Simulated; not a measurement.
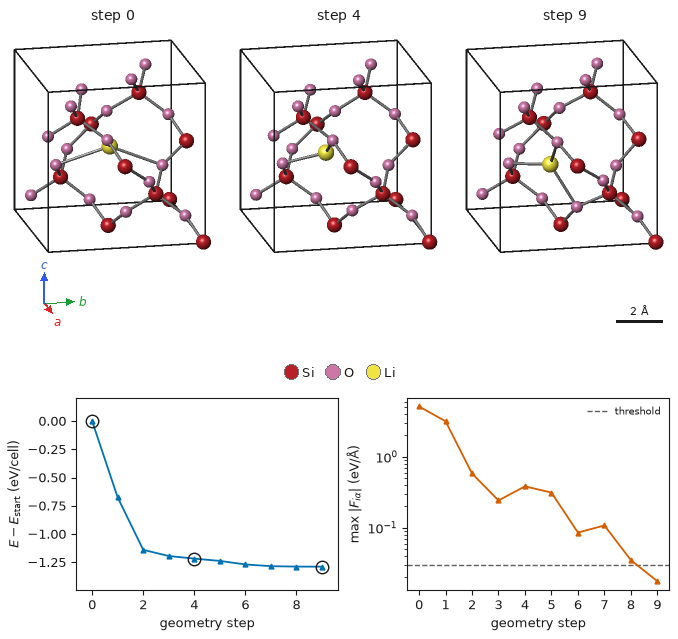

Frames of a relaxation of a defect cell of composition LiSi$_{8}$O$_{16}$, marked on the history of the run. The picture is a ball-and-stick view of the cell of the calculation (origin shifted), seen slightly off an axis.

Atoms near the defect were shaken at random by about 0.05 Å in each direction, so part of the fall in energy undoes that.

Level of theory: DFT PBE, scalar-relativistic, plane waves, PAW.

Input
```yaml
crystal:
  lattice:
    - [5.0262964608, -5.0262964608, 0.0]
    - [-5.0262964608, -5.0262964608, 0.0]
    - [0.0, 0.0, -7.3717295607]
  atoms:
    - { symbol: Si, position: [0.5, 0.5, 0.0] }
    - { symbol: Si, position: [0.0, 0.5, 0.5] }
    - { symbol: Si, position: [0.0, 1.0, 1.0] }
    - { symbol: Si, position: [0.5, 1.0, 0.5] }
    - { symbol: Si, position: [0.75, 0.25, 0.25] }
    - { symbol: Si, position: [0.25, 0.25, 0.75] }
    - { symbol: Si, position: [0.25, 0.75, 0.25] }
    - { symbol: Si, position: [0.75, 0.75, 0.75] }
    - { symbol: O, position: [0.9212397464, 0.3287602536, 0.375] }
    - { symbol: O, position: [0.4212397464, 0.3287602536, 0.875] }
    - { symbol: O, position: [0.4054517662, 0.8298546147, 0.3716715061], spin: 0.111 }
    - { symbol: O, position: [0.9117724671, 0.8139487676, 0.8720552536], spin: 0.111 }
    - { symbol: O, position: [0.8287602536, 0.0787602536, 0.125] }
    - { symbol: O, position: [0.3342377778, 0.0775625503, 0.6305770168], spin: 0.111 }
    - { symbol: O, position: [0.3210724091, 0.5648595349, 0.1298235662], spin: 0.111 }
    - { symbol: O, position: [0.8287602536, 0.5787602536, 0.625] }
    - { symbol: O, position: [0.6712397464, 0.4212397464, 0.125] }
    - { symbol: O, position: [0.1758791782, 0.4327253668, 0.6259823208], spin: 0.111 }
    - { symbol: O, position: [0.1787619632, 0.9131348445, 0.1348876721], spin: 0.111 }
    - { symbol: O, position: [0.6712397464, 0.9212397464, 0.625] }
    - { symbol: O, position: [0.5787602536, 0.1712397464, 0.375] }
    - { symbol: O, position: [0.0787602536, 0.1712397464, 0.875] }
    - { symbol: O, position: [0.0782200085, 0.6686509468, 0.370658305], spin: 0.111 }
    - { symbol: O, position: [0.5835447085, 0.6727555843, 0.8761287014], spin: 0.111 }
    - { symbol: Li, position: [0.2519957013, 0.759758977, 0.7441924577], spin: 0.111 }
  host:
    lattice:
      - [-2.5131482304, 2.5131482304, 3.6858647803]
      - [2.5131482304, -2.5131482304, 3.6858647803]
      - [2.5131482304, 2.5131482304, -3.6858647803]
    atoms:
      - { symbol: Si, position: [0.0, 0.0, 0.0] }
      - { symbol: Si, position: [0.75, 0.25, 0.5] }
      - { symbol: O, position: [0.375, 0.2174794929, 0.3424794929] }
      - { symbol: O, position: [0.9674794929, 0.625, 0.8424794929] }
      - { symbol: O, position: [0.7825205071, 0.125, 0.1575205071] }
      - { symbol: O, position: [0.875, 0.0325205071, 0.6575205071] }
basis:
  ecutwfc: 420
  xc_grid: 2
kpoints:
  mp_grid: { grid: [2, 2, 2], shift: [0.5, 0.5, 0.5] }
hamiltonian:
  xc: pbe
scf:
  occupations: { method: gaussian, width: 0.02 }
  lower_state_search: "off"
output:
  forces: true
  stress: false
  eigenvalues: true
  populations: true
  charged_corrections:
    defect_position: [0.25, 0.75, 0.75]
    epsilon: [[3.8795, 0.0, 0.0], [0.0, 3.8795, 0.0], [0.0, 0.0, 4.0911]]
  write_density: true
  write_potential: true
  elf: true
  volumetric_format: npy
magnetization:
  spin_polarized: true
relax:
  adjacent_minimum: "off"
  f_tol: 0.03
  max_steps: 40
```

Command:
```bash
dft run input.yaml --threads 8 --pin off --max-ram 16384MiB --backend cpu --events-out ev --progress --plain --runs-dir out
```

What happens along the run?

Answer. After 9 geometry steps the energy has fallen by 1.289 eV per cell of the calculation. The largest force component goes from 5.1 to 0.018 eV/Å. The largest move is that of Li25, 1.09 Å along [1 −1 −1]. Largest moves by element: Li 1.09 Å, O 0.25 Å, Si 0.08 Å. The lattice vectors keep their values. Some distances before and after: O11–Li25 2.997 → 2.237 Å, O14–Li25 2.479 → 3.021 Å, O18–Li25 2.541 → 2.014 Å, O24–Li25 2.623 → 2.118 Å. New near contacts form, among them: O11–Li25 (3.00 → 2.24 Å). Among the angles between lasting bonds that change: Si1–O15–Si7 139.5° → 151.0°, Si4–O11–Si7 152.5° → 142.4°, Si1–O24–Si8 147.8° → 139.8°. The run took 79 s on 8 threads of Arm Neoverse V1, on a shared host, peak memory 1.4 GiB. From step 0 to 4: Li25 moves most (0.60 Å), energy −1.218 eV per cell of the calculation. From step 4 to 9: Li25 moves most (0.57 Å), energy −71.2 meV per cell of the calculation.

```
step  E − E(0), meV/atom  largest force component, eV/Å
   0                0.00                         5.1208
   1              -27.04                         3.1706
   2              -45.60                         0.5824
   3              -47.79                         0.2427
   4              -48.71                         0.3834
   5              -49.52                         0.3136
   6              -50.78                         0.0856
   7              -51.39                         0.1078
   8              -51.53                         0.0350
   9              -51.56                         0.0177
```

Limits of the set-up: the periodic images lie only 7.1 Å apart, so the values are limited by the cell's size.
